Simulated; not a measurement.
**Two runs on Al2O3**

System: Al2O3 (10 atoms in the cell).
Method of the first run: Kohn-Sham DFT of a periodic cell, LDA, built-in PAW, no spin polarisation.

The structure derives from a Materials Project entry. Text and figures count atoms from 1; the logs count them from 0 in places.

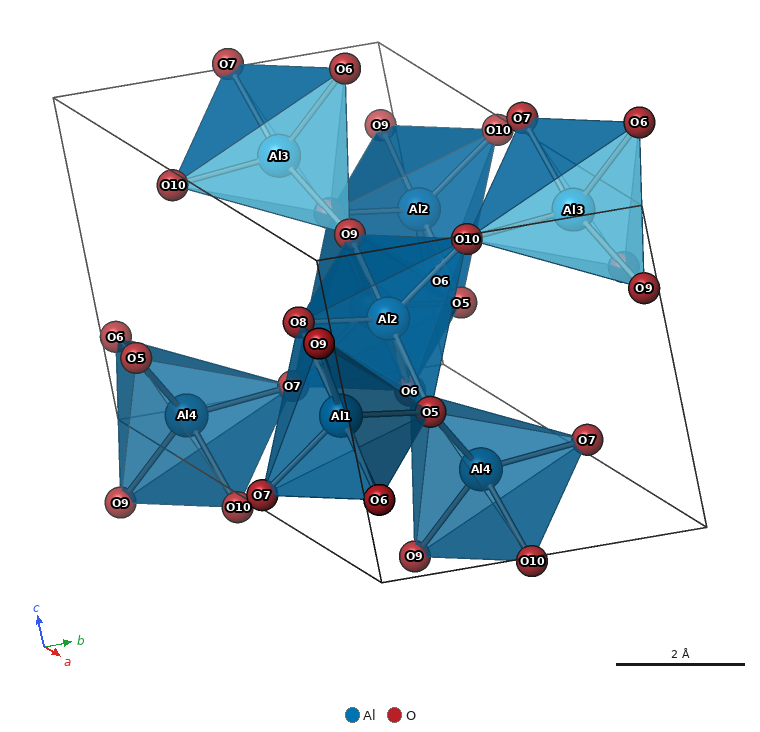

Fig. 1: The starting structure (polyhedral view of the cell 2 times as large as that of the calculation, set on its symmetry axes, seen slightly off an axis; polyhedra are completed across the faces of the cell; atoms are numbered from 1 in the order of the input). An atom can appear more than once, as a periodic image.

**Input, the first run**
```yaml
crystal:
  lattice:
    - [4.4334771845, -2.8698963189, 0.0]
    - [4.4334771845, 2.8698963189, 0.0]
    - [-2.1885524425, 0.0, 4.657856567]
  atoms:
    - { symbol: Al, position: [0.742024, 0.927251, 0.418957] }
    - { symbol: Al, position: [0.257976, 0.072749, 0.581043] }
    - { symbol: Al, position: [0.927251, 0.742024, 0.918957] }
    - { symbol: Al, position: [0.072749, 0.257976, 0.081043] }
    - { symbol: O, position: [0.392686, 0.180622, 0.354953] }
    - { symbol: O, position: [0.957358, 0.042642, 0.25] }
    - { symbol: O, position: [0.819378, 0.607314, 0.145047] }
    - { symbol: O, position: [0.607314, 0.819378, 0.645047] }
    - { symbol: O, position: [0.042642, 0.957358, 0.75] }
    - { symbol: O, position: [0.180622, 0.392686, 0.854953] }
hamiltonian:
  xc: lda
  pseudopotentials: { kind: paw }
kpoints:
  mp_grid: { grid: [6, 6, 6] }
scf:
  occupations: { method: fermi_dirac, width: 0.05 }
output:
  forces: true
  stress: true
  eigenvalues: true
relax:
  f_tol: 0.01
  max_steps: 40
  cell: { stress_tol: 0.05 }
```

Command:
```bash
dft run input.yaml --threads 4 --pin off --max-ram 11264MiB --backend cpu --events-out ev --progress --plain --runs-dir out
```

Hardware: 4 threads of Arm Neoverse V1, 24 GiB of memory available, shared host.

**Output, shortened to warnings, some set-up lines, iterations and results (the first run)**
```
Basis set: ecut = 420 eV, 2313 PW (Γ)
Symmetry: 4 space group operations
k-points: 68 of 216
Initial density: superposition of atomic densities (neutral atoms: chi_scale 0, normalization atom), corrected by the library's trained network
[...]
SCF iter   1: F=—  HF=-5397.932323 eV  |F-HF|=—  |Δ(HF+E_count)|=         —  Δρ=1.31e-2  dr2=1.91e-1  ethr=1.77e-3  ⟨swp⟩=6.8  Hψ=11958  notcnv=0  defer=34
SCF iter   2: F=—  HF=-5397.875800 eV  |F-HF|=—  |Δ(HF+E_count)|=   5.65e-2  Δρ=3.58e-3  dr2=5.94e-3  ethr=3.99e-4  ⟨swp⟩=2.3  Hψ=4386  notcnv=0  defer=296
SCF iter   3: F=—  HF=-5397.874112 eV  |F-HF|=—  |Δ(HF+E_count)|=   1.69e-3  Δρ=1.61e-3  dr2=2.05e-3  ethr=1.24e-5  ⟨swp⟩=2.6  Hψ=3359  notcnv=0  defer=296
SCF iter   4: F=—  HF=-5397.873426 eV  |F-HF|=—  |Δ(HF+E_count)|=   6.86e-4  Δρ=3.13e-4  dr2=8.66e-5  ethr=4.28e-6  ⟨swp⟩=2.0  Hψ=3640  notcnv=0  defer=296
SCF iter   5: F=—  HF=-5397.873414 eV  |F-HF|=—  |Δ(HF+E_count)|=   1.16e-5  Δρ=1.13e-4  dr2=1.32e-5  ethr=1.80e-7  ⟨swp⟩=2.1  Hψ=3251  notcnv=0  defer=296
[... 66 lines ...]
SCF iter   4: F=—  HF=-5398.004611 eV  |F-HF|=—  |Δ(HF+E_count)|=   6.51e-9  Δρ=1.20e-6  dr2=1.42e-9  ethr=4.99e-11  ⟨swp⟩=2.0  Hψ=3838  notcnv=0
SCF iter   5: F=—  HF=-5398.004611 eV  |F-HF|=—  |Δ(HF+E_count)|=  4.82e-10  Δρ=1.04e-6  dr2=8.81e-10  ethr=2.96e-12  ⟨swp⟩=2.0  Hψ=3940  notcnv=0
SCF iter   6: F=-5398.004611 eV  HF=-5398.004611 eV  |F-HF|=9.09e-13  |Δ(HF+E_count)|=  2.07e-10  Δρ=8.52e-8  dr2=4.85e-12  ethr=1.00e-12  ⟨swp⟩=4.3  Hψ=10207  notcnv=0
SCF 10 converged in 6 iterations: F = -5398.004611 eV  dr2 = 4.85e-12
relax step  10: F+E_penalty+E_count = -5398.00461061 eV  Δ(F+E_penalty+E_count) = +1.778e-3 eV  max|allowed force component| = 3.062e-3 eV/Å  Δτ_max = 0.0000 Å  P = -0.024 …
basis re-selected at this cell: Δ(F+E_penalty+E_count) = +1.778e-3 eV, ΔP = -0.015 GPa vs the last step (what re-selecting the basis moved, of the pressure what is left beyond the Pulay correction that the steps carried, after the strain that the cell walked since its last selection, with what the …
SCF converged after 6 iterations
Free energy (F): -5398.004611 eV
Harris-Foulkes:  -5398.004611 eV  (|F-HF|=9.09e-13)
Internal energy: -5398.004611 eV  (E = F + TS)
E sigma→0 (E₀):  -5398.004611 eV
Fermi energy:    6.074099 eV
--- Per-component energies (eV) ---
  E_band       = -124.694418
  E_kinetic    = 1172.412208
  E_local      = -2744.714270  (includes V_loc(G=0)·N_el)
  E_nonlocal   = 341.199978
  E_hartree    = 1018.261339
  E_xc         = -600.651306
  E_vxc        = -687.280482  (∫ρ·V_xc dr)
  E_paw        = -2661.545160  (= ΣΔE_a)
  E_vpaw       = -242.849825  (= ΣTr[D̂ρ^β])
  E_aug_tail   = 0.015386  (compensation charges beyond the density's cutoff)
  E_ewald      = -1923.787181
  E_core_change = 0.804395  (= ΣΔE_core)
  E_smearing   = -0.000000  (= −TS)
  E_closure    = -0.000000  (closes the sum)
  Σ components = -5398.004611   (vs F -5398.004611, Δ=0.00e0)
--- Forces (eV/Å), atoms counted from 1 ---
  atom   1  Al     0.00121426     0.00242655    -0.00047159
  atom   2  Al    -0.00121426    -0.00242655     0.00047159
  atom   3  Al     0.00121426    -0.00242655    -0.00047159
  atom   4  Al    -0.00121426     0.00242655     0.00047159
  atom   5  O      0.00245976     0.00016077     0.00007530
  atom   6  O      0.00000000     0.00306201    -0.00000000
  atom   7  O     -0.00245976     0.00016077    -0.00007530
  atom   8  O     -0.00245976    -0.00016077    -0.00007530
  atom   9  O      0.00000000    -0.00306201     0.00000000
  atom  10  O      0.00245976    -0.00016077     0.00007530
  max |Σ_I F_I| component: 4.34e-19 eV/Å
--- Stress (GPa, compression-positive) ---
       -0.046094       0.000000      -0.000776
        0.000000      -0.012529      -0.000000
       -0.000777      -0.000000      -0.013781
  P = ⅓ Tr σ = -0.0241 GPa (-0.241 kbar)
--- Relaxed structure (8 steps of the walk, 8 accepted, 2 SCFs on fresh bases) ---
  F+E_penalty+E_count = -5398.00461061 eV   max|allowed force component| = 3.062e-3 eV/Å   (the final SCF, on the basis selected at the relaxed cell)
[...]
```

The input of the second run differs as follows (lines with − go, lines with + come):
```diff
-  xc: lda
+  xc: r2scan
```

What does this change do to the results?

The total energies belong to different methods, so their difference says nothing on which is more stable or more accurate. The gap on the mesh goes from 4.71 to 5.44 eV. The volume per atom goes from 11.34 to 11.56 Å³. The functional changes from LDA to r2SCAN. The SCF takes 47 iterations over all geometry steps against 56. The default cutoff goes from 420 to 500 eV with the change. On the same kind of shared host the second run took about 1.7 times as long.

**Output, shortened to warnings, some set-up lines, iterations and results (the second run)**
```
Basis set: ecut = 500 eV, 3023 PW (Γ), exchange–correlation on 160×160×160 points (64 copies of the dense FFT grid, shifted against one another)
Symmetry: 4 space group operations
k-points: 68 of 216
Initial density: superposition of atomic densities (neutral atoms: chi_scale 0, normalization atom), corrected by the library's trained network
[...]
SCF iter   1: F=—  HF=-5588.763090 eV  |F-HF|=—  |Δ(HF+E_count)|=         —  Δρ=7.72e-3  dr2=7.32e-2  dr2_τ=6.09e-1  ethr=1.77e-3  ⟨swp⟩=6.8  Hψ=12063  notcnv=0  defer=36
SCF iter   2: F=—  HF=-5589.173374 eV  |F-HF|=—  |Δ(HF+E_count)|=   4.10e-1  Δρ=4.81e-3  dr2=1.70e-2  dr2_τ=1.82e-3  ethr=1.52e-4  ⟨swp⟩=3.0  Hψ=5249  notcnv=0  defer=298
SCF iter   3: F=—  HF=-5589.173148 eV  |F-HF|=—  |Δ(HF+E_count)|=   2.26e-4  Δρ=1.01e-3  dr2=9.55e-4  dr2_τ=1.56e-4  ethr=3.55e-5  ⟨swp⟩=3.0  Hψ=3616  notcnv=0  defer=298
SCF iter   4: F=—  HF=-5589.173111 eV  |F-HF|=—  |Δ(HF+E_count)|=   3.67e-5  Δρ=1.74e-4  dr2=2.62e-5  dr2_τ=3.31e-6  ethr=1.99e-6  ⟨swp⟩=2.0  Hψ=3605  notcnv=0  defer=298
SCF iter   5: F=—  HF=-5589.173122 eV  |F-HF|=—  |Δ(HF+E_count)|=   1.08e-5  Δρ=6.74e-5  dr2=4.69e-6  dr2_τ=5.14e-7  ethr=5.45e-8  ⟨swp⟩=2.0  Hψ=3230  notcnv=0  defer=298
[... 53 lines ...]
SCF iter   3: F=—  HF=-5589.225358 eV  |F-HF|=—  |Δ(HF+E_count)|=   4.31e-7  Δρ=3.80e-6  dr2=8.34e-9  dr2_τ=2.29e-9  ethr=3.46e-10  ⟨swp⟩=2.0  Hψ=3929  notcnv=0
SCF iter   4: F=—  HF=-5589.225358 eV  |F-HF|=—  |Δ(HF+E_count)|=  8.77e-10  Δρ=5.28e-7  dr2=1.22e-10  dr2_τ=3.97e-11  ethr=1.74e-11  ⟨swp⟩=2.0  Hψ=3549  notcnv=0
SCF iter   5: F=-5589.225358 eV  HF=-5589.225358 eV  |F-HF|=9.09e-13  |Δ(HF+E_count)|=  2.41e-10  Δρ=1.10e-7  dr2=1.01e-11  dr2_τ=2.11e-12  ethr=1.00e-12  ⟨swp⟩=6.0  Hψ=8724  …
SCF 8 converged in 5 iterations: F = -5589.225358 eV  dr2 = 1.01e-11
relax step   8: F+E_penalty+E_count = -5589.22535813 eV  Δ(F+E_penalty+E_count) = +1.198e-3 eV  max|allowed force component| = 1.983e-3 eV/Å  Δτ_max = 0.0000 Å  P = +0.015 …
basis re-selected at this cell: Δ(F+E_penalty+E_count) = +1.198e-3 eV, ΔP = +0.015 GPa vs the last step (what re-selecting the basis moved, of the pressure what is left beyond the Pulay correction that the steps carried, after the strain that the cell walked since its last selection, with what the …
SCF converged after 5 iterations
Free energy (F): -5589.225358 eV
Harris-Foulkes:  -5589.225358 eV  (|F-HF|=9.09e-13)
Internal energy: -5589.225358 eV  (E = F + TS)
E sigma→0 (E₀):  -5589.225358 eV
Fermi energy:    6.171895 eV
--- Per-component energies (eV) ---
  E_band       = -150.194667
  E_kinetic    = 1185.274225
  E_local      = -2768.514121  (includes V_loc(G=0)·N_el)
  E_nonlocal   = 320.217754
  E_hartree    = 1040.399273
  E_xc         = -597.695492
  E_vxc        = -775.281570  (∫ρ·V_xc dr)
  E_paw        = -2857.062289  (= ΣΔE_a)
  E_vpaw       = -241.114671  (= ΣTr[D̂ρ^β])
  E_aug_tail   = 0.006368  (compensation charges beyond the density's cutoff)
  E_vtau       = 48.418779  (kinetic-family band-sum trace: ∫τ·v_τ [+ j·A + Jᵃ·Aᵃ] dr)
  E_ewald      = -1911.418998
  E_core_change = -0.432078  (= ΣΔE_core)
  E_smearing   = -0.000000  (= −TS)
  E_closure    = 0.000000  (closes the sum)
  Σ components = -5589.225358   (vs F -5589.225358, Δ=0.00e0)
--- Forces (eV/Å), atoms counted from 1 ---
  atom   1  Al    -0.00198320     0.00178407    -0.00128411
  atom   2  Al     0.00198320    -0.00178407     0.00128411
  atom   3  Al    -0.00198320    -0.00178407    -0.00128411
  atom   4  Al     0.00198320     0.00178407     0.00128411
  atom   5  O      0.00025358    -0.00051016     0.00028486
  atom   6  O     -0.00000000     0.00006973    -0.00000000
  atom   7  O     -0.00025358    -0.00051016    -0.00028486
  atom   8  O     -0.00025358     0.00051016    -0.00028486
  atom   9  O      0.00000000    -0.00006973     0.00000000
  atom  10  O      0.00025358     0.00051016     0.00028486
  max |Σ_I F_I| component: 0.00e0 eV/Å
--- Stress (GPa, compression-positive) ---
        0.005027       0.000000       0.004288
        0.000000       0.019401      -0.000000
        0.004322      -0.000000       0.020077
  P = ⅓ Tr σ = 0.0148 GPa (0.148 kbar)
--- Relaxed structure (7 steps of the walk, 7 accepted, 1 SCFs on fresh bases) ---
[...]
```

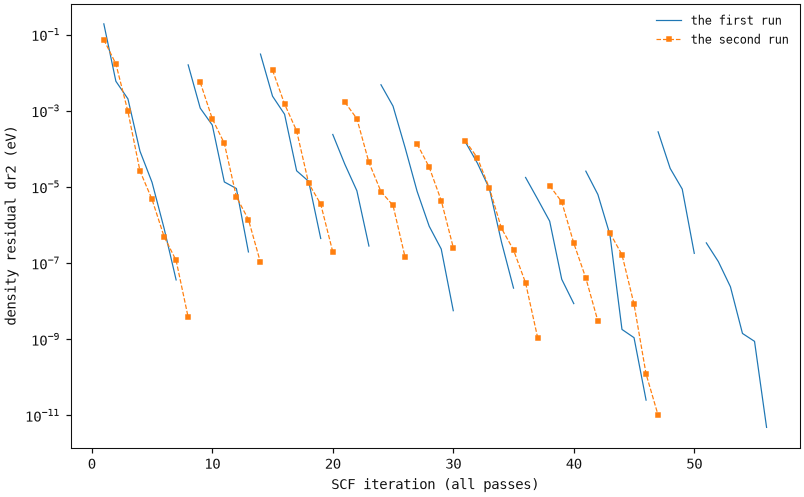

Fig. 2: Convergence of the two runs: density residual dr2 against the SCF iteration. A break in a curve parts two SCF passes. The first run takes 56 iterations in all, and the second run takes 47.

**The two runs side by side**

| quantity | the first run | the second run |
| --- | --- | --- |
| outcome | converged | converged |
| free energy per atom (eV) | −539.8005 | −558.9225 |
| gap on the mesh (eV) | 4.71 | 5.44 |
| pressure (GPa) | −0.02 | 0.01 |
| volume per atom (Å³) | 11.34 | 11.56 |
| largest force (eV/Å) | 0.003 | 0.003 |
| SCF iterations | 56 | 47 |
| irreducible k-points | 68 | 68 |
| wall time (shared host) | 51 s | 87 s |
